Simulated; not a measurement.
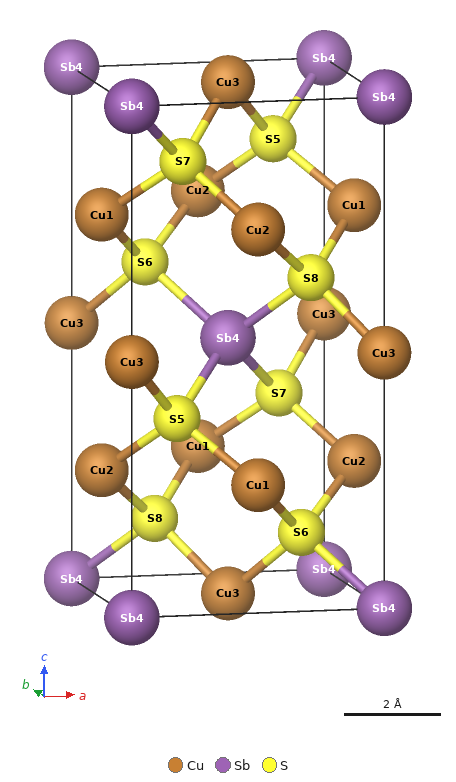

The input geometry (ball-and-stick view of the cell 2 times as large as that of the calculation, set on its symmetry axes, seen slightly off an axis; atoms are numbered from 1 in the order of the input).

## Band-structure calculation of Cu3SbS4 (part 1 of 2)

Cu3SbS4 (I-42m, 8 atoms in the cell), computed with DFT HSE06, scalar-relativistic, plane waves, PAW, no spin polarisation (unnamed code).

The structure derives from an entry of the Crystallography Open Database. Figures and captions count atoms from 1; the log counts them from 0 in places.

**Log**
```
Warning: output.stress: scf.convergence.dr2_threshold = 1e-7 eV (the SCF's general default) is looser than the 8e-10 eV advised for a printed stress (1e-10 eV for each atom of the cell: 8). What an SCF threshold leaves in a stress goes as its square root, and in the free energy as the threshold itself, and one threshold admits the most on a small cell: of the crystals measured, under no hybrid functional and no lock of the moments, on runs that ended without the residual-converged pass, on stresses that held no estimate of that error, the worst erred by over 100 MPa in a component at 1e-7 eV an atom and by under 5 at 1e-10. Set scf.convergence.dr2_threshold to 8e-10 eV or tighter. The threshold is an SCF's pass mark: one that does not reach it within its budget of iterations ends unconverged, or closes short of it on a stop that the run arms, and scf.convergence.dr2_threshold's page says what that costs each kind of run
Warning: output.stress: scf.exx.energy_threshold = 1e-6 eV is looser than the 8e-8 eV advised for a stress under a hybrid functional (1e-8 eV for each atom of the cell: 8). Every SCF of the exchange loop can meet its threshold on dr2 while the loop round them stops early: no threshold on dr2 bounds what that leaves in the stress. Set scf.exx.energy_threshold to 8e-8 eV or tighter. The threshold is the loop's pass mark: a loop that does not reach it within its budget of cycles ends unconverged, and scf.exx.energy_threshold's page has the law
Engine: dft, aarch64-unknown-linux-gnu
Pseudopotentials: kind: paw
Pseudopotential: Cu, paw, valence charge 19, recommended cutoff 420 eV (normal), Cu.paw
Pseudopotential: Sb, paw, valence charge 15, recommended cutoff 420 eV (normal), Sb.paw
Pseudopotential: S, paw, valence charge 6, recommended cutoff 420 eV (normal), S.paw
Functional definition: HSE06
  parameter a = 0.25
  parameter omega = 0.11/bohr
  exchange = pbe_x - a*pbe_x_sr(omega) + a*exact_x_sr(omega)
  correlation = pbe_c
Crystal: 8 atoms, lattice volume = 159.917 Å³
Basis set: ecut = 420 eV, 3083 PW (Γ), exchange–correlation on 90×90×90 points (8 copies of the dense FFT grid, shifted against one another)
Bands: 58, of which v1, the nominal top of the filled ones, is band 48 counted from 1 (47 counted from 0)
Symmetry: 8 space group operations
Space group: I-42m (ITA 121), of the structure as read, at distance tolerance 5.4e-5 Å
k-points: 59 of 512 (time reversal used)
Non-local potential: Cu, projectors of the file, l = 0: 3, l = 1: 2, l = 2: 3, l = 3: 1
Non-local potential: Sb, projectors of the file, l = 0: 2, l = 1: 2, l = 2: 2, l = 3: 2
Non-local potential: S, projectors of the file, l = 0: 2, l = 1: 2, l = 2: 2
PAW form: soft (Blöchl's): semilocal exchange-correlation on the pseudo side does not see the compensation charge
PAW frozen core: Cu, regenerated for the run's functional, and the local potential with it (the file was generated under x = pbe(κ = 0.804, μ = 0.2195149727645171), c = pbe(β = 0.06672455060314922))
PAW frozen core: Sb, regenerated for the run's functional, and the local potential with it (the file was generated under x = pbe(κ = 0.804, μ = 0.2195149727645171), c = pbe(β = 0.06672455060314922))
PAW frozen core: S, regenerated for the run's functional, and the local potential with it (the file was generated under x = pbe(κ = 0.804, μ = 0.2195149727645171), c = pbe(β = 0.06672455060314922))
PAW one-centre angular grid: Cu, 590 points (default); XC on 64 Gauss nodes
PAW one-centre angular grid: Sb, 590 points (default); XC on 64 Gauss nodes
PAW one-centre angular grid: S, 110 points (default); XC on 64 Gauss nodes
Initial density: superposition of atomic densities (neutral atoms: chi_scale 0, normalization atom), corrected by the library's trained network
Initial wavefunctions: pseudopotential atomic-orbital guess
Functional: x = pbe(κ = 0.804, μ = 0.2195149727645171), c = pbe(β = 0.06672455060314922), warm-up for x = pbe(κ = 0.804, μ = 0.2195149727645171) + 0.25 (exact − pbe) at short range (hse, ω = 0.20786987370883472 Å⁻¹), c = pbe(β = 0.06672455060314922); HSE06 as pw.x's `hse` composes it (authors' and Libxc's form: `xc: wpbeh`)
SCF iter   1: F=—  HF=-29970.124122 eV  |F-HF|=—  |Δ(HF+E_count)|=         —  Δρ=2.27e-3  dr2=5.92e-3  ethr=1.77e-3  ⟨swp⟩=13.5  Hψ=16876  notcnv=0
preconditioner: auto → Kerker (q_TF=auto, 2.506 Å⁻¹)  [metal: Δε(μ)=0.007 eV  Ē_g=8.348 eV  σ=0.100 eV  W_gap=0.04  n_scr=36 (ndim 8)  ℏωp=23.1 eV  f_vac=0.049  D(μ)=2.45/eV (n_scr^D=14)]
SCF iter   2: F=—  HF=-29970.124928 eV  |F-HF|=—  |Δ(HF+E_count)|=   8.06e-4  Δρ=2.03e-3  dr2=3.98e-3  ethr=6.17e-6  ⟨swp⟩=4.3  Hψ=10016  notcnv=0  defer=2
SCF iter   3: F=—  HF=-29970.124271 eV  |F-HF|=—  |Δ(HF+E_count)|=   6.57e-4  Δρ=9.12e-4  dr2=1.04e-3  ethr=4.15e-6  ⟨swp⟩=4.0  Hψ=7747  notcnv=0
SCF iter   4: F=—  HF=-29970.124326 eV  |F-HF|=—  |Δ(HF+E_count)|=   5.55e-5  Δρ=3.09e-4  dr2=1.13e-4  ethr=1.08e-6  ⟨swp⟩=3.0  Hψ=6480  notcnv=0
SCF iter   5: F=—  HF=-29970.124351 eV  |F-HF|=—  |Δ(HF+E_count)|=   2.50e-5  Δρ=1.58e-4  dr2=3.19e-5  ethr=1.17e-7  ⟨swp⟩=3.9  Hψ=7874  notcnv=0
SCF iter   6: F=—  HF=-29970.124360 eV  |F-HF|=—  |Δ(HF+E_count)|=   9.13e-6  Δρ=8.57e-5  dr2=1.06e-5  ethr=3.32e-8  ⟨swp⟩=2.2  Hψ=6290  notcnv=0
SCF iter   7: F=—  HF=-29970.124368 eV  |F-HF|=—  |Δ(HF+E_count)|=   7.39e-6  Δρ=3.05e-5  dr2=1.86e-6  ethr=1.11e-8  ⟨swp⟩=3.0  Hψ=7538  notcnv=0
SCF iter   8: F=—  HF=-29970.124368 eV  |F-HF|=—  |Δ(HF+E_count)|=   4.71e-7  Δρ=2.32e-5  dr2=7.12e-7  ethr=1.94e-9  ⟨swp⟩=3.0  Hψ=7600  notcnv=0
SCF iter   9: F=—  HF=-29970.124369 eV  |F-HF|=—  |Δ(HF+E_count)|=   2.11e-7  Δρ=8.09e-6  dr2=1.04e-7  ethr=7.42e-10  ⟨swp⟩=3.0  Hψ=6842  notcnv=0
iter 10 solved again at ethr=7.86e-12 eV; its pass at ethr=1.09e-10 eV (dr2=7.55e-9 eV) is discarded
SCF iter  10: F=—  HF=-29970.124369 eV  |F-HF|=—  |Δ(HF+E_count)|=   2.92e-8  Δρ=2.54e-6  dr2=7.27e-9  ethr=7.86e-12  ⟨swp⟩=3.0  Hψ=14790  notcnv=0
SCF iter  11: F=—  HF=-29970.124369 eV  |F-HF|=—  |Δ(HF+E_count)|=   1.68e-9  Δρ=1.02e-6  dr2=1.53e-9  ethr=7.58e-12  ⟨swp⟩=3.0  Hψ=7075  notcnv=0
SCF iter  12: F=-29970.124369 eV  HF=-29970.124369 eV  |F-HF|=3.06e-10  |Δ(HF+E_count)|=  6.40e-10  Δρ=7.01e-7  dr2=5.20e-10  ethr=2.79e-12 (applied; sched 1.59e-12)  ⟨swp⟩=3.0  Hψ=6837  notcnv=0
SCF 1 converged in 12 iterations: F = -29970.124369 eV  dr2 = 5.20e-10
  greatest PAW one-centre occupation: 1.000 electrons in one spin orbital (limit 2), on the Cu atom at site 2 (counted from 0), in its partial waves of l = 0
Initial density: handed on by an earlier stage of this run
Initial wavefunctions: those handed on with the density
Functional: x = pbe(κ = 0.804, μ = 0.2195149727645171) + 0.25 (exact − pbe) at short range (hse, ω = 0.20786987370883472 Å⁻¹), c = pbe(β = 0.06672455060314922); HSE06 as pw.x's `hse` composes it (authors' and Libxc's form: `xc: wpbeh`)
Exchange kernel: α = 0.2500, screened, ω = 0.2079 Å⁻¹, Wigner–Seitz truncation, v(0) = 1046.9322 eV·Å³, q-mesh 8×8×8, nearest image of the exchange supercell L = 43.47 Å, pair-density grid 24×24×24, without the augmentation charges, whose exchange is taken in its separable form by FFT convolution over the k-point mesh (sized by the pseudopotential files, 36×36×32 at the most), smooth part of the exact exchange by density-matrix convolution
Frozen-core exchange: fock
iter 1 solved again at ethr=2.60e-3 eV; its pass at ethr=1.00e-1 eV (dr2=2.50e0 eV) is discarded
SCF iter   1: F=—  HF=-29974.166449 eV  |F-HF|=—  |Δ(HF+E_count)|=         —  Δρ=4.56e-2  dr2=2.81e0  ethr=2.60e-3  ⟨swp⟩=2.2  Hψ=13699  notcnv=0
preconditioner: auto → none  [insulator: Δε(μ)=0.361 eV  Ē_g=10.421 eV  σ=0.100 eV  W_gap=0.99  n_scr=36 (ndim 8)  ℏωp=23.1 eV  f_vac=0.048  D(μ)=0.00/eV (n_scr^D=0)]
SCF iter   2: F=—  HF=-29974.761720 eV  |F-HF|=—  |Δ(HF+E_count)|=   5.95e-1  Δρ=7.17e-2  dr2=6.69e0  ethr=2.60e-3  ⟨swp⟩=4.0  Hψ=10656  notcnv=0  recentre
preconditioner: auto → Kerker (q_TF=auto, 2.506 Å⁻¹)  [metal: Δε(μ)=0.021 eV  Ē_g=9.408 eV  σ=0.100 eV  W_gap=0.12  n_scr=36 (ndim 8)  ℏωp=23.1 eV  f_vac=0.056  D(μ)=2.27/eV (n_scr^D=10)]
SCF iter   3: F=—  HF=-29973.644803 eV  |F-HF|=—  |Δ(HF+E_count)|=    1.12e0  Δρ=1.54e-2  dr2=3.10e-1  ethr=2.60e-3  ⟨swp⟩=4.0  Hψ=9304  notcnv=0
SCF iter   4: F=—  HF=-29973.620444 eV  |F-HF|=—  |Δ(HF+E_count)|=   2.44e-2  Δρ=8.90e-3  dr2=1.33e-1  ethr=2.99e-4  ⟨swp⟩=4.0  Hψ=8829  notcnv=0
SCF iter   5: F=—  HF=-29973.602601 eV  |F-HF|=—  |Δ(HF+E_count)|=   1.78e-2  Δρ=5.60e-3  dr2=6.98e-2  ethr=1.15e-4  ⟨swp⟩=2.0  Hψ=6271  notcnv=0
SCF iter   6: F=—  HF=-29973.594662 eV  |F-HF|=—  |Δ(HF+E_count)|=   7.94e-3  Δρ=8.46e-4  dr2=1.57e-2  ethr=4.86e-5  ⟨swp⟩=3.0  Hψ=7203  notcnv=0
SCF iter   7: F=—  HF=-29973.686372 eV  |F-HF|=—  |Δ(HF+E_count)|=   9.17e-2  Δρ=3.78e-3  dr2=1.59e-2  ethr=1.83e-6  ⟨swp⟩=4.3  Hψ=11390  notcnv=0
SCF iter   8: F=—  HF=-29973.683279 eV  |F-HF|=—  |Δ(HF+E_count)|=   3.09e-3  Δρ=5.27e-4  dr2=9.30e-4  ethr=1.83e-6  ⟨swp⟩=4.0  Hψ=9316  notcnv=0
SCF iter   9: F=—  HF=-29973.686422 eV  |F-HF|=—  |Δ(HF+E_count)|=   3.14e-3  Δρ=1.09e-3  dr2=1.61e-3  ethr=3.96e-7  ⟨swp⟩=4.0  Hψ=8866  notcnv=0
SCF iter  10: F=—  HF=-29973.686146 eV  |F-HF|=—  |Δ(HF+E_count)|=   2.75e-4  Δρ=3.68e-4  dr2=2.87e-4  ethr=3.96e-7  ⟨swp⟩=3.1  Hψ=7266  notcnv=0
SCF iter  11: F=-29973.686106 eV  HF=-29973.686105 eV  |F-HF|=8.49e-7  |Δ(HF+E_count)|=   4.15e-5  Δρ=4.27e-5  dr2=2.17e-5  ethr=2.48e-7  ⟨swp⟩=3.0  Hψ=7107  notcnv=0
SCF 2 stopped early in 11 iterations: F = -29973.686106 eV  dr2 = 2.17e-5
  Residual-converged pass: ⟨swp⟩=5.0  Hψ=11806  notcnv=0  max |occ|·‖R‖ = 6.6e-6 eV (tolerance 6.7e-6 eV)  dr2=2.18e-5  dr2_onsite=5.78e-7  max |Δocc| = 4.3e-8
hybrid outer 1: dexx = +1.072e-1 eV, tail = 4.02e-4 eV
Exchange kernel: α = 0.2500, screened, ω = 0.2079 Å⁻¹, Wigner–Seitz truncation, v(0) = 1046.9322 eV·Å³, q-mesh 8×8×8, nearest image of the exchange supercell L = 43.47 Å, pair-density grid 24×24×24, without the augmentation charges, whose exchange is taken in its separable form by FFT convolution over the k-point mesh (sized by the pseudopotential files, 36×36×32 at the most), smooth part of the exact exchange by density-matrix convolution
Frozen-core exchange: fock
SCF iter   1: F=—  HF=-29973.685746 eV  |F-HF|=—  |Δ(HF+E_count)|=         —  Δρ=1.14e-4  dr2=1.39e-5  ethr=2.10e-6  ⟨swp⟩=6.8  Hψ=8031  notcnv=0
preconditioner: auto → none  [insulator: Δε(μ)=0.138 eV  Ē_g=9.965 eV  σ=0.100 eV  W_gap=0.67  n_scr=36 (ndim 8)  ℏωp=23.1 eV  f_vac=0.056  D(μ)=0.10/eV (n_scr^D=0)]
SCF iter   2: F=—  HF=-29973.685751 eV  |F-HF|=—  |Δ(HF+E_count)|=   5.23e-6  Δρ=4.96e-5  dr2=2.85e-6  ethr=1.34e-8  ⟨swp⟩=4.0  Hψ=10527  notcnv=0
SCF iter   3: F=—  HF=-29973.685751 eV  |F-HF|=—  |Δ(HF+E_count)|=   5.33e-9  Δρ=1.56e-5  dr2=1.04e-6  ethr=1.92e-9  ⟨swp⟩=3.1  Hψ=7490  notcnv=0
SCF iter   4: F=—  HF=-29973.685757 eV  |F-HF|=—  |Δ(HF+E_count)|=   5.57e-6  Δρ=1.52e-5  dr2=3.07e-7  ethr=1.94e-10  ⟨swp⟩=5.6  Hψ=12254  notcnv=0  defer=2
SCF iter   5: F=—  HF=-29973.685757 eV  |F-HF|=—  |Δ(HF+E_count)|=   7.31e-8  Δρ=3.66e-6  dr2=4.68e-8  ethr=1.94e-10  ⟨swp⟩=3.0  Hψ=7498  notcnv=0
SCF iter   6: F=—  HF=-29973.685757 eV  |F-HF|=—  |Δ(HF+E_count)|=   2.22e-7  Δρ=5.07e-6  dr2=3.06e-8  ethr=1.37e-11  ⟨swp⟩=5.8  Hψ=11226  notcnv=0  defer=17
SCF iter   7: F=—  HF=-29973.685757 eV  |F-HF|=—  |Δ(HF+E_count)|=   6.54e-9  Δρ=8.91e-7  dr2=2.38e-9  ethr=1.37e-11  ⟨swp⟩=3.1  Hψ=7745  notcnv=0  defer=2
SCF iter   8: F=—  HF=-29973.685757 eV  |F-HF|=—  |Δ(HF+E_count)|=   1.25e-8  Δρ=1.39e-6  dr2=2.13e-9  ethr=3.86e-12 (applied; sched 1.00e-12)  ⟨swp⟩=4.0  Hψ=8966  notcnv=0
SCF iter   9: F=-29973.685757 eV  HF=-29973.685757 eV  |F-HF|=2.18e-11  |Δ(HF+E_count)|=  4.87e-10  Δρ=1.52e-7  dr2=1.23e-10  ethr=2.96e-12 (applied; sched 1.00e-12)  ⟨swp⟩=3.0  Hψ=7050  notcnv=0
SCF 3 converged in 9 iterations: F = -29973.685757 eV  dr2 = 1.23e-10
  Residual-converged pass: ⟨swp⟩=3.1  Hψ=9074  notcnv=0  max |occ|·‖R‖ = 2.7e-7 eV (tolerance 2.7e-7 eV)  dr2=1.28e-10  dr2_onsite=1.77e-11  max |Δocc| = 2.8e-13
hybrid outer 2: dexx = +7.581e-6 eV, tail = 2.18e-7 eV, Δε = 7.14e-3 eV (about 2.41e-4 eV left of the loop's levels), ΔF = 7.37e-3 eV/Å (tail 1.35e-3)
Exchange kernel: α = 0.2500, screened, ω = 0.2079 Å⁻¹, Wigner–Seitz truncation, v(0) = 1046.9322 eV·Å³, q-mesh 8×8×8, nearest image of the exchange supercell L = 43.47 Å, pair-density grid 24×24×24, without the augmentation charges, whose exchange is taken in its separable form by FFT convolution over the k-point mesh (sized by the pseudopotential files, 36×36×32 at the most), smooth part of the exact exchange by density-matrix convolution
Frozen-core exchange: fock
SCF iter   1: F=—  HF=-29973.685758 eV  |F-HF|=—  |Δ(HF+E_count)|=         —  Δρ=4.50e-6  dr2=2.65e-8  ethr=1.13e-9  ⟨swp⟩=10.5  Hψ=8284  notcnv=0
preconditioner: auto → none  [insulator: Δε(μ)=0.140 eV  Ē_g=9.965 eV  σ=0.100 eV  W_gap=0.68  n_scr=36 (ndim 8)  ℏωp=23.1 eV  f_vac=0.057  D(μ)=0.10/eV (n_scr^D=0)]
SCF iter   2: F=—  HF=-29973.685758 eV  |F-HF|=—  |Δ(HF+E_count)|=   2.86e-9  Δρ=9.09e-7  dr2=1.33e-9  ethr=2.37e-11  ⟨swp⟩=3.2  Hψ=7715  notcnv=0
SCF iter   3: F=-29973.685758 eV  HF=-29973.685758 eV  |F-HF|=5.89e-10  |Δ(HF+E_count)|=   5.16e-9  Δρ=8.66e-7  dr2=7.65e-10  ethr=3.67e-12 (applied; sched 1.00e-12)  ⟨swp⟩=4.0  Hψ=8607  notcnv=0
SCF 4 converged in 3 iterations: F = -29973.685758 eV  dr2 = 7.65e-10
  Residual-converged pass: ⟨swp⟩=3.7  Hψ=8815  notcnv=0  max |occ|·‖R‖ = 2.7e-7 eV (tolerance 2.7e-7 eV)  dr2=7.72e-10  dr2_onsite=2.06e-10  max |Δocc| = 9.7e-13
```

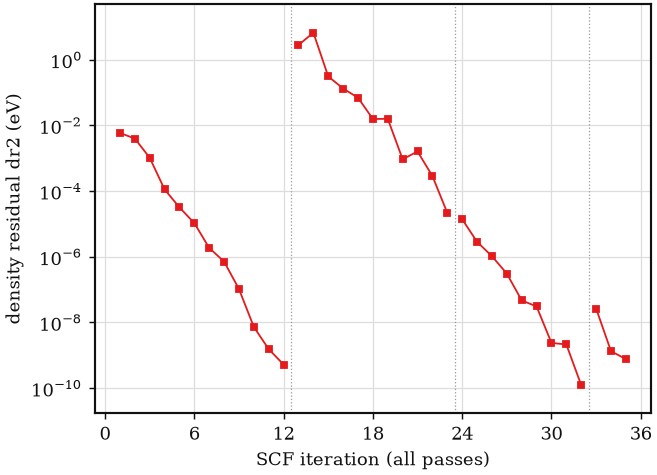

Convergence of the self-consistent field: density residual dr2 against the SCF iteration. The run starts with a semilocal functional; after that each stretch between dotted lines is one SCF of the hybrid functional between two exact rebuilds of the exchange operator by the outer loop. Early passes are stopped at a loose threshold. The passes take 12, 11, 9 and 3 iterations.

Cost: the HSE06 single point behind this (8 atoms in its input) took 77 min of wall time on 8 threads of Arm Neoverse N1, with a peak memory of 17 GiB. Command: `dft run input.yaml --threads 8 --pin off --max-ram 22528MiB --backend cpu --events-out ev --progress --plain --runs-dir out`. The host was shared with other jobs. The unnamed code was a development build.
